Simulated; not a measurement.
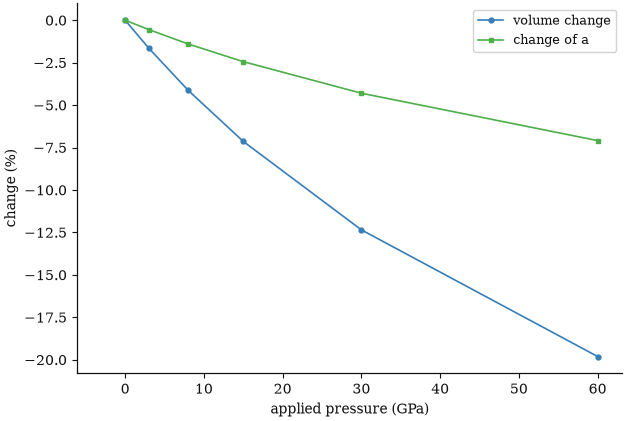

Plotted: volume change and change of a against applied pressure for VH₂, space group Fm-3m (No. 225).

Starting cell:
```yaml
crystal:
  lattice:
    - [0.00000, 2.10510, 2.10510]
    - [2.10510, 0.00000, 2.10510]
    - [2.10510, 2.10510, 0.00000]
  atoms:
    - { symbol: V, position: [0.00000, 0.00000, 0.00000] }
    - { symbol: H, position: [0.25000, 0.25000, 0.25000] }
    - { symbol: H, position: [0.75000, 0.75000, 0.75000] }
```

Computed with an electronic-structure code: volume, enthalpy and cell of a crystal along a series of hydrostatic pressures at zero temperature, keeping its symmetry; changes are against the given cell; the k mesh follows the cell and the gap; plane waves with PAW datasets, Γ-centred k mesh. Level: PBE, no spin polarisation.

- wave cutoff: 420 eV
- occupations: Gaussian
- k mesh at zero pressure: 16×16×16
- smearing width at zero pressure: 0.1 eV

The change of b equals the change of a; the change of c equals the change of a.

The point at applied pressure −3 GPa is left out of the plot. What does the calculation give there?

| applied pressure (GPa) | volume change (%) | change of a (%) |
| --- | --- | --- |
| −3 | 1.74 | 0.58 |

Cost: 7 timed runs behind this (inputs of 3 atoms) needed 1.7 to 20 s of wall time each (median 16 s), on 1 to 4 threads of AMD EPYC 9R45 (Zen 5), where recorded. Among them: PBE cell relaxation, 1.7 s on 4 threads. Some hosts were shared with other jobs. The program was a development build.
